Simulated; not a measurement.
Band edges of CsH (space group Pm-3m, No. 221).

Input

```yaml
crystal:
  lattice:
    - [3.81840854, 0.0, 0.0]
    - [0.0, 3.81840854, 0.0]
    - [0.0, 0.0, 3.81840854]
  atoms:
    - { symbol: Cs, position: [0.0, 0.0, 0.0] }
    - { symbol: H, position: [0.5, 0.5, 0.5] }
basis:
  ecutwfc: 420
kpoints:
  mp_grid: { grid: [10, 10, 10] }
hamiltonian:
  xc: pbe
scf:
  occupations: { method: gaussian, width: 0.05 }
output:
  forces: true
  eigenvalues: true
  eigenstates:
    nscf_kmesh: { grid: [30, 30, 30] }
    top_band: c6
    de_dk: true
    localisation: true
  stress: true
checkpoint:
  write: ck
  compress: false
  write_wavefunctions: false
  write_every: 100000
```

Run with:

```sh
dft run input.yaml --threads 1 --pin off --max-ram 3072MiB --backend cpu --events-out ev --progress --plain --runs-dir out
```

Level of theory: DFT PBE, scalar-relativistic, plane waves, PAW; levels and slopes on a dense k mesh at the converged density. No spin polarisation. The levels come from a k mesh of 30×30×30 points. Unrelaxed database geometry. The cell comes from a database of computed structures, not from a measurement.

Masses come from a second pass at points close to the extrema; at the energies drawn a band may no longer be parabolic.

The gap is indirect, 2.67 eV at this level of theory (semilocal functionals give gaps that are too small, and can reorder valleys that lie close).

Valence band: one maximum at R, mass 0.48 mₑ in all directions; three equivalent maxima at X, 0.24 eV below the edge, principal masses 0.43, 1.19 and 1.19 mₑ. Band 5 forms the valence edge.
Conduction band: three equivalent minima at X, principal masses 0.32, 0.41 and 0.41 mₑ; one minimum at R, 0.09 eV above the edge, three bands meeting there; one minimum at Γ, 0.71 eV above the edge, two bands meeting there, with masses of 0.45 and 1.72 mₑ for the two bands, each the same along x, y and z. Band 6 forms the conduction edge; band 7 begins 0.08 eV higher (at R) and band 8 begins 0.08 eV higher (at R).

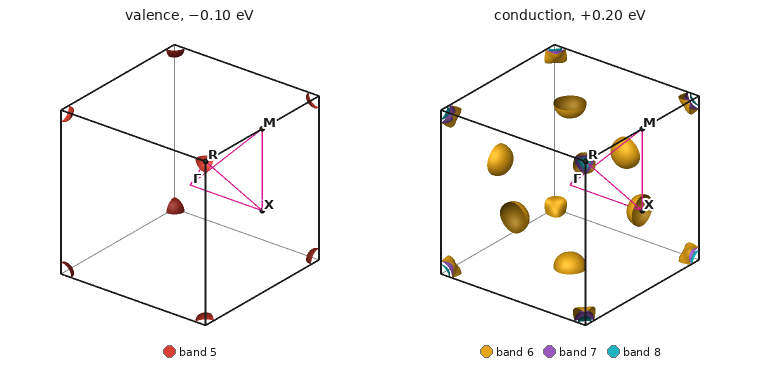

Constant-energy surfaces near the two band edges, measured from each edge.

Where one band's surface lies inside another's, the outer one hides all or part of it.

Spin-orbit coupling, left out here, can change the gap, its kind, the place of the band edges and the masses, since the compound holds Cs.

The run behind this (2 atoms in its input) took 22 s on one thread of Arm Neoverse V1, with a peak memory of 0.5 GiB. The host was shared, and the program was a development build.
